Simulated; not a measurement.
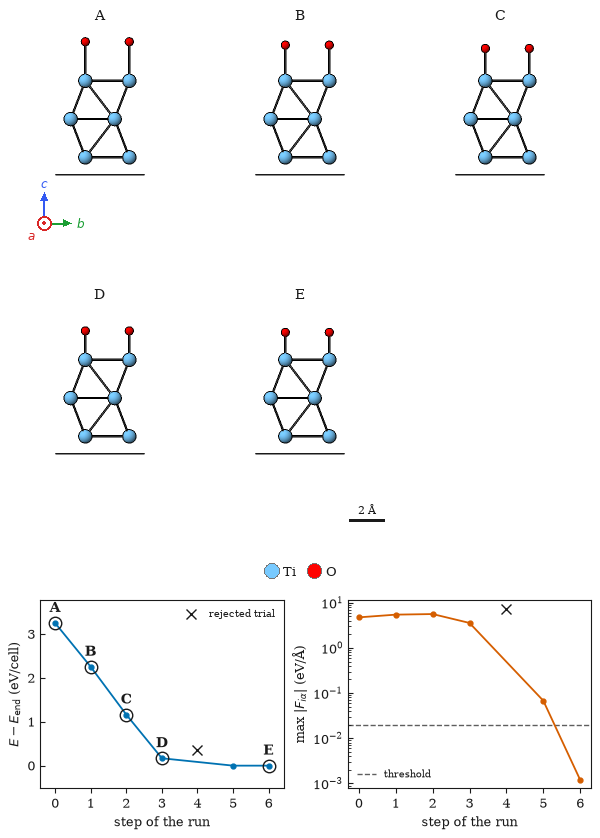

Frames of a constrained relaxation of a slab of composition Ti3O (cut from the P6_3/mmc phase), marked on the history of the run. Style: ball-and-stick. Shown: the 3 × 2 repeat of the cell, outlined in the plane, without the vacuum, along the a axis.

Case: O over the place (0/4, 0/4) of the surface cell, its height relaxed. The slab is the (0 0 1) face of Ti with O on it. 3 atoms are held fixed.

Theory: DFT r2SCAN, scalar-relativistic, plane waves, PAW.

The input:
```yaml
crystal:
  lattice:
    - [2.9357969426, 0.0, 0.0]
    - [-1.4678984713, 2.5424747326, 0.0]
    - [0.0, 0.0, 23.6361929063]
  atoms:
    - { symbol: Ti, position: [0.3333333333, 0.6666666667, 0.3596179822] }
    - { symbol: Ti, position: [0.6666666667, 0.3333333333, 0.4531964183] }
    - { symbol: Ti, position: [0.3333333333, 0.6666666667, 0.5467425953] }
    - { symbol: O, position: [0.3333333333, 0.6666666667, 0.6423586706] }
basis:
  ecutwfc: 500
kpoints:
  mp_grid: { grid: [12, 12, 1] }
hamiltonian:
  xc: r2scan
scf:
  occupations: { method: gaussian, width: 0.1 }
output:
  forces: true
  eigenvalues: true
  write_density: true
  write_potential: true
  elf: true
  volumetric_format: npy
relax:
  adjacent_minimum: "off"
  f_tol: 0.02
  max_steps: 25
  constraints: [{ sites: [0, 1, 2] }, { site: 3, fix: xy }]
efield:
  axis: 3
  dipole_correction: true
  ramp_width: 0.04
```

Run as
```bash
dft run input.yaml --threads 2 --pin off --max-ram 5120MiB --backend cpu --events-out ev --progress --plain --runs-dir out
```

What happens along the run?

The atom that moves furthest is O4 (0.67 Å along the normal (−c)). Ti stays in place. The cell stays as it was. Among the contacts that change: Ti3–O4 2.260 → 1.588 Å. After 5 accepted moves (6 points after the start) the energy has fallen by 3.251 eV per cell of the calculation. Largest force component left free by the constraints: 4.7 eV/Å at the start, 0.0012 eV/Å at the end. The line search rejected the trial step at point 4 of the run, counted from 0. The run took 66 s on 2 threads of AMD EPYC 7R43 64-Core Processor (Zen 3) (shared host), peak memory 0.93 GiB. From step 0 to 1: O4 moves most (0.19 Å), energy −0.998 eV per cell of the calculation. From step 1 to 2: O4 moves most (0.20 Å), energy −1.091 eV per cell of the calculation. From step 2 to 3: O4 moves most (0.20 Å), energy −0.994 eV per cell of the calculation. From step 3 to 6: O4 moves most (0.09 Å), energy −0.168 eV per cell of the calculation.

```
step  E − E(0), meV/atom  largest force component, eV/Å      note
   0                0.00                         4.7424          
   1             -249.48                         5.4465          
   2             -522.22                         5.6128          
   3             -770.79                         3.5672          
   4             -722.24                         7.3456  rejected
   5             -812.83                         0.0679          
   6             -812.84                         0.0012
```

Limits of the set-up: the periodic images lie only 2.9 Å apart, so the values are limited by the cell's size.
